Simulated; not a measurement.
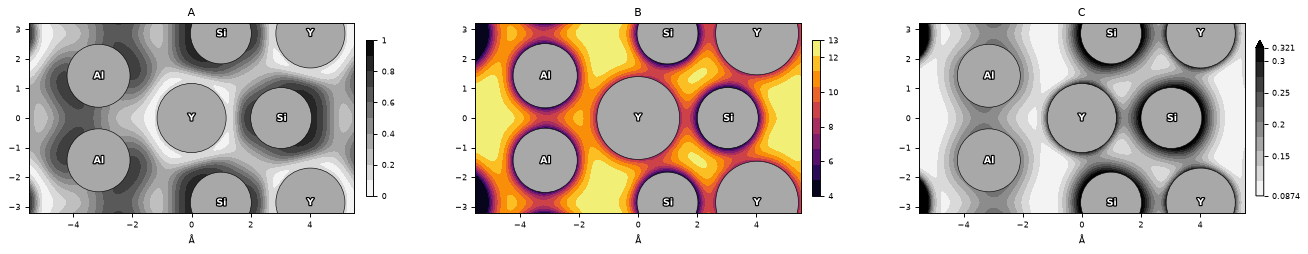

YAlSi: 3 fields on the (100) plane of the conventional cell, with unlabelled colour scales. Grey discs cover the atomic cores.

Space group Cmcm.

These are results of DFT PBE, spin-orbit coupling, plane waves, PAW, not measurements.

The panels show electron localisation function, electrostatic potential energy of an electron and valence pseudo-density in some order. Assign them.

Panel A: electron localisation function. Panel B: electrostatic potential energy of an electron (low next to the atoms, rising into the space between them). Panel C: valence pseudo-density. From the grid: Y–Si (3.03 Å): ρ at the midpoint is about 0.19 e/Å³; the ELF peaks at about 0.80 in the valence shell of Si, 1.0 Å from its nucleus, and drops to about 0.15 between the two atoms.

Time and hardware: the PBE single point with spin-orbit coupling behind this took 3.1 min (wall time) on one thread of Intel Xeon Platinum 8124M (Skylake/Cascade Lake). Shared host; development build.
